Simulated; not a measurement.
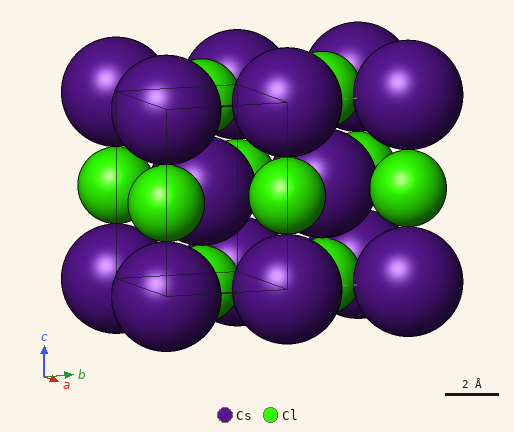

Space-filling representation of a periodic structure, projected slightly off an axis. The solid frame is a single conventional unit cell within a 1×2×1 block.

CsCl, space group I4/mmm (No. 139), a = 4.95 Å, b = 4.95 Å, c = 7.15 Å, α = 90.00°, β = 90.00°, γ = 90.00°.

Level of theory and settings: DFT, r2SCAN, plane waves, PAW, plane-wave cutoff 500 eV, k-points about 0.26 Å⁻¹ apart, no spin polarisation.

> What does the calculation say: metal or gapped?

An insulator at this level, with a gap of 5.41 eV, indirect; the smallest direct gap is 5.43 eV.

> How far is the cell from zero pressure?

The computed pressure is -0.2 GPa (stretched: it would shrink).

The structure was taken from a structure listed in the Materials Project. The cell was then strained or its atoms displaced on purpose. It went into a calculation with the program.

The r2SCAN single point behind this (2 atoms in its input) took 2.2 s of wall time on 4 threads of Arm Neoverse V1, with a peak memory of 0.64 GiB. The host was shared with other jobs. The program was a development build.
